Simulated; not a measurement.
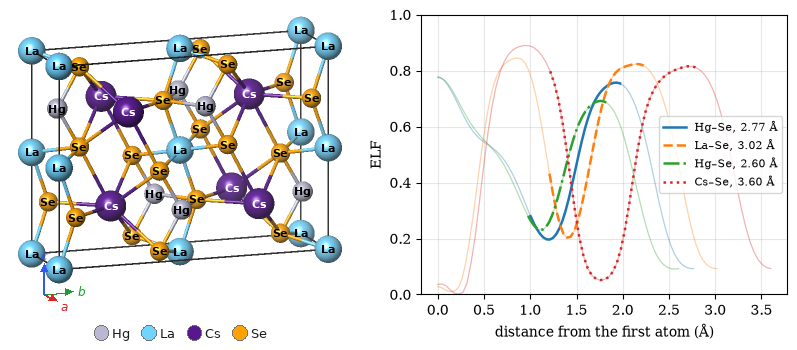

Figure 1: CsLaHgSe3. ELF along straight lines between neighbouring atoms. Thin, pale parts lie inside the atomic spheres. The structure is drawn too.

Space group Cmcm.

Theory: DFT, PAW plane waves, r2SCAN.

In a PAW calculation such maps are meaningful between the atoms, not at the nuclei.

```xyz
24
Lattice="4.4092 0.0000 0.0000 0.0000 15.7601 0.0000 0.0000 0.0000 11.4286" Properties=species:S:1:pos:R:3 pbc="T T T"
Hg    0.0000    7.1836    2.8571
Hg    2.2046   15.0637    2.8571
Hg    0.0000    8.5765    8.5714
Hg    2.2046    0.6964    8.5714
La    0.0000    0.0000    0.0000
La    2.2046    7.8801    0.0000
La    0.0000    0.0000    5.7143
La    2.2046    7.8801    5.7143
Cs    0.0000   11.7025    2.8571
Cs    2.2046    3.8225    2.8571
Cs    0.0000    4.0576    8.5714
Cs    2.2046   11.9377    8.5714
Se    0.0000    5.8862    0.6011
Se    2.2046   13.7663    0.6011
Se    0.0000    9.8739    6.3154
Se    2.2046    1.9938    6.3154
Se    0.0000    9.8739   10.8274
Se    2.2046    1.9938   10.8274
Se    0.0000    5.8862    5.1131
Se    2.2046   13.7663    5.1131
Se    0.0000    0.9751    2.8571
Se    2.2046    8.8551    2.8571
Se    0.0000   14.7850    8.5714
Se    2.2046    6.9050    8.5714
```

> Compare the contacts.

Hg–Se (2.77 Å): the ELF is about 0.30 at the midpoint and 0.20 at its lowest between the atoms.
La–Se (3.02 Å): the ELF is about 0.25 at the midpoint: an ionic contact with no shared pair.
Hg–Se (2.60 Å): the ELF is about 0.35 at the midpoint and 0.25 at its lowest between the atoms.
Cs–Se (3.60 Å): the ELF is about 0.05 at the midpoint; an ionic contact with no shared pair.

Cost: the run behind this (12 atoms in its input) took 5 min of wall time on one thread (processor not recorded). The program was a development build.
